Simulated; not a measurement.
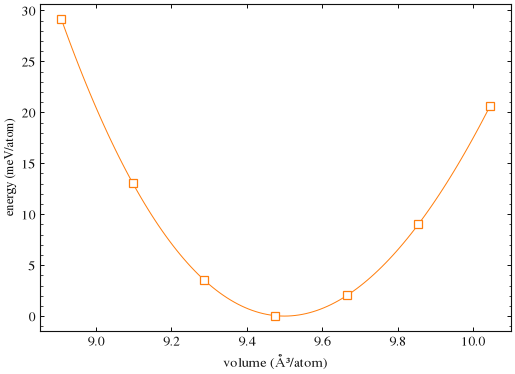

Plotted: energy against volume for BN, space group Fmm2 (No. 42).

The given structure:
```
N B
1.0
     0.00000    3.49532    2.16609
     1.25163    0.00000    2.16609
     1.25163    3.49532    0.00000
N B
1 1
Direct
  0.66665 0.66665 0.33335
  0.00005 0.00005 0.99995
```

How it was computed, with an electronic-structure code: plane-wave DFT, no spin polarisation; energies at scaled volumes of the given cell, shape and fractions fixed, counted from the fit's minimum, third-order Birch-Murnaghan fit. Level: PBEsol.

```tsv
setting	value
k mesh	13×13×13
occupations	Fermi–Dirac
smearing width	0.05 eV
potentials	built-in PAW
wave cutoff	420 eV
density cutoff	1680 eV
```

This calculation gives: equilibrium volume 9.50 Å³/atom and bulk modulus 230 GPa.

Now the level changes from PBEsol to HSE06. The second calculation uses k mesh 8×8×8. Predict the effect.

The equilibrium volume falls from 9.50 to 9.42 Å³/atom (−0.8 %) and the bulk modulus rises from 230 to 241 GPa (+4.8 %).

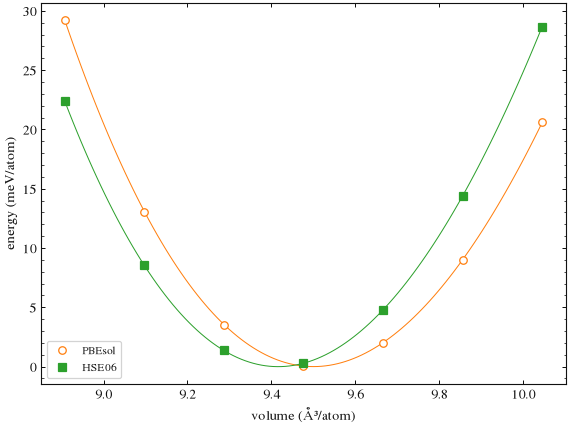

The two results together.

For both, limits of the calculation: shape and atomic fractions are frozen while scaling, which makes layered, chain and framework solids too stiff.

V0 and the bulk modulus come from third-order Birch–Murnaghan fits.

Time and hardware: 16 timed runs behind this (inputs of 2 atoms) needed 2.6 s to 5.5 min of wall time each (median 25 s), on 2 threads of AMD EPYC 7R13 (Zen 3) or Intel Xeon at 2.7 GHz, plus one NVIDIA H100 GPU for 7 of the runs. The hosts were shared, so the times are rough. The program was a development build.
